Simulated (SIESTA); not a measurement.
## Energy of GaP along an even scaling of the cell

System: GaP (R-3m, 4 atoms in the cell).
Method: Kohn-Sham DFT of a periodic cell, PBEsol, PseudoDojo 0.4 standard, converted to PSML, no spin polarisation (SIESTA 5.4.2).

The 5 runs differ only in the geometry, by an even scaling of the cell at fixed fractional positions. The structure derives from a Materials Project entry.

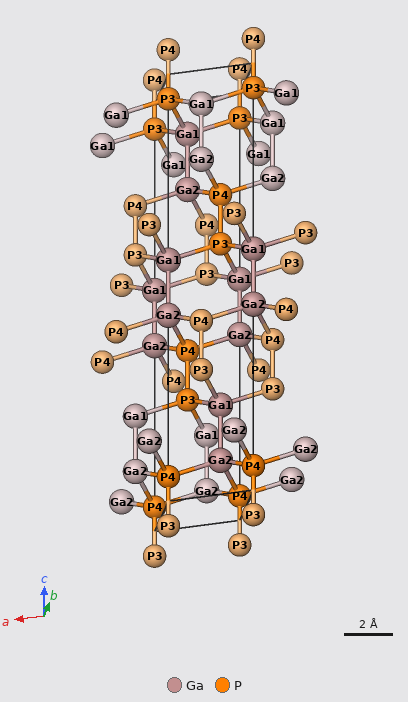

Figure 1. The structure of run 3 (ball-and-stick view of the cell 3 times as large as that of the calculation, set on its symmetry axes, seen at an oblique angle; neighbours outside the cell are drawn fainter; atoms are numbered from 1 in the order of the input). An atom can appear more than once, as a periodic image.

### Input of run 3
```
SystemName                      GaP
SystemLabel                     GaP
NumberOfSpecies                 2
NumberOfAtoms                   4
%block ChemicalSpeciesLabel
  1  31 Ga
  2  15 P
%endblock ChemicalSpeciesLabel

LatticeConstant                 1.0 Ang
%block LatticeVectors
     1.9299744123     1.1142712464     6.3876490005
    -1.9299744123     1.1142712464     6.3876490005
     0.0000000000    -2.2285424929     6.3876490005
%endblock LatticeVectors
AtomicCoordinatesFormat         Fractional
%block AtomicCoordinatesAndAtomicSpecies
     0.5646280000     0.5646280000     0.5646280000  1  Ga
     0.4353720000     0.4353720000     0.4353720000  1  Ga
     0.9426110000     0.9426110000     0.9426110000  2  P
     0.0573890000     0.0573890000     0.0573890000  2  P
%endblock AtomicCoordinatesAndAtomicSpecies

%block kgrid.MonkhorstPack
    8   0   0  0.0
    0   8   0  0.0
    0   0   8  0.0
%endblock kgrid.MonkhorstPack
XC.Functional                   GGA
XC.Authors                      PBEsol
PAO.BasisSize                   DZP
PAO.EnergyShift                 0.003 Ry
Mesh.Cutoff                     800 Ry
OccupationFunction              FD
ElectronicTemperature           0.05 eV
MaxSCFIterations                120
SCF.MustConverge                false
SCF.Mixer.Method                Pulay
SCF.Mixer.Weight                0.25
SCF.Mixer.History               8
SCF.DM.Tolerance                5.0e-05
SCF.H.Tolerance                 1.0e-03 eV
WriteForces                     true
Charge.Mulliken                 end
%block PAO.Basis
  Ga 4
  n=4 0 2
    6.562 0.000
  n=4 1 2
    9.354 0.000
  n=3 2 2
    3.582 0.000
  n=4 2 1
    9.354
%endblock PAO.Basis
```

Command:
```bash
siesta GaP.fdf > GaP.out 2>&1
```

Lattice vectors (Å) and fractional positions of run 3:
```
   1.929974    1.114271    6.387649
  -1.929974    1.114271    6.387649
   0.000000   -2.228542    6.387649
Ga  0.564628  0.564628  0.564628
Ga  0.435372  0.435372  0.435372
P   0.942611  0.942611  0.942611
P   0.057389  0.057389  0.057389
```

Run 2 differs from it as follows:
```diff
-     1.9299744123     1.1142712464     6.3876490005
-    -1.9299744123     1.1142712464     6.3876490005
-     0.0000000000    -2.2285424929     6.3876490005
+     1.9167549946     1.1066390121     6.3438966068
+    -1.9167549946     1.1066390121     6.3438966068
+     0.0000000000    -2.2132780241     6.3438966068
```

### Results, with one run withheld

```csv
run,volume per atom (Å³),"free energy per atom, from the lowest run given (meV)",pressure (GPa),gap on the mesh (eV)
1,19.764,4.04,2.57,0.76
2,20.185,?,?,?
3,20.605,0.00,−0.81,0.76
4,21.026,4.13,−2.28,0.76
5,21.446,11.85,−3.57,0.75
```

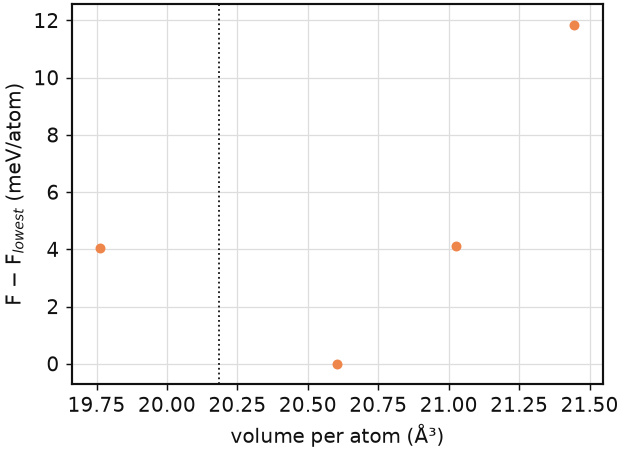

Figure 2. Free energy per atom of the runs given; the dotted line marks run 2.

Fit the runs given and predict run 2.

A quadratic polynomial in V^(−2/3) (the Birch–Murnaghan form), fitted to the 4 runs given, misses them by at most 0.01 meV per atom. With x = V^(−2/3) − 0.13267 Å⁻², it reads F = 0.55119 − 1697.9 x + 6.1588e+05 x² (meV per atom). At run 2 it gives −0.18 meV per atom, and the run itself gives −0.25. The slope of the fit gives a pressure −dF/dV of 0.74 GPa there, and the run prints 0.76 GPa. The fit has its minimum at 20.375 Å³ per atom, where V d²F/dV² gives 77.4 GPa. Cell shape and fractional positions are held, so this is the stiffness under even scaling; the relaxed bulk modulus wasn't computed.

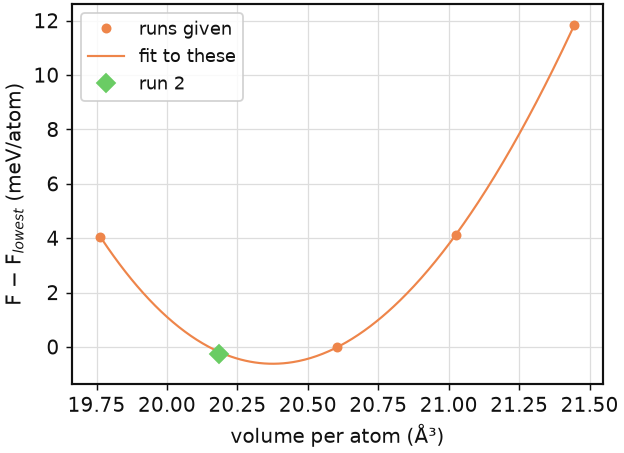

Figure 3. The fit and the withheld run.

### Some lines of the output (run 2)
```
[...]
reinit: System Name: GaP
reinit: System Label: GaP
outcell: Cell volume (Ang**3)        :     80.7384
stepf: Fermi-Dirac step function
siesta: Etot    =     -4531.801907
siesta: FreeEng =     -4531.801909
        iscf     Eharris(eV)        E_KS(eV)     FreeEng(eV)     dDmax    Ef(eV) dHmax(eV)
siesta: E_KS(eV) =            -4532.1480
siesta: E_KS - E_eggbox =     -4532.1480
siesta: Etot    =     -4532.147990
siesta: FreeEng =     -4532.147996
siesta:         Fermi =      -4.651602
siesta: Cell volume =         80.738361 Ang**3
    Orbital volume contribution        =           5.164508 eV
```

Notes: Points of doubt noted for this run: mulliken charges of long orbitals. With a small basis of atomic orbitals these values can differ much from converged plane-wave results.

Cost: 5 timed runs behind this (PBEsol single point; inputs of 4 atoms) took 7 to 9.1 min of wall time each (median 8.4 min), on one thread of Arm Neoverse V2. The hosts were shared with other jobs.
